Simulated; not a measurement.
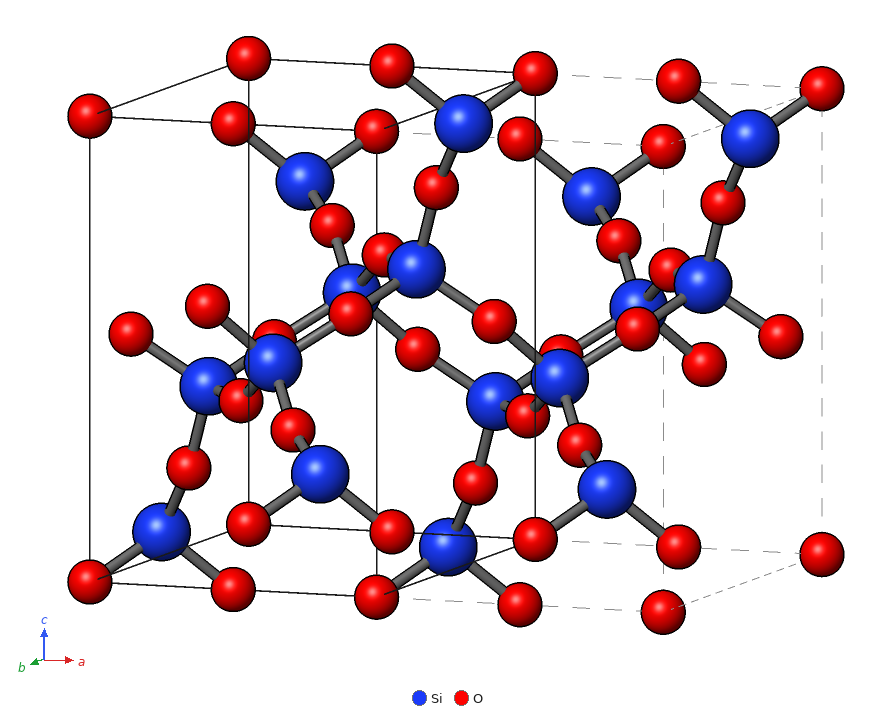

This ball-and-stick model is shown from a general direction. A block of 2×1×1 cells is shown, with one conventional unit cell in solid outline.

SiO2, space group Pmma (No. 51), a = 5.30 Å, b = 7.69 Å, c = 8.12 Å, α = 90.00°, β = 90.00°, γ = 90.00°.

Computational set-up: unnamed code, DFT LDA, scalar-relativistic, plane waves, PAW, plane-wave cutoff 420 eV, k-points on a 4×4×4 grid, Gaussian smearing of 0.02 eV, no spin polarisation.

Is it conducting or gapped at this level?

An insulator at this level, with a gap of 5.31 eV on the k-mesh (the true edges may lie between mesh points, so the gap can be somewhat smaller).

It goes back to a structure listed in the Materials Project. It was relaxed at fixed volume with DFT LDA, scalar-relativistic, plane waves, PAW.

At this level of theory the run's own cell isn't at rest (stretched, at -5 GPa), so its distances can differ from those at equilibrium, the more so the softer the solid.

The LDA fixed-volume relaxation behind this (18 atoms in its input) took 2.1 min of wall time on 4 threads of Intel Xeon at 2.5 GHz (Skylake/Cascade Lake), with a peak memory of 1.1 GiB. The host was shared, and the program was a development build.
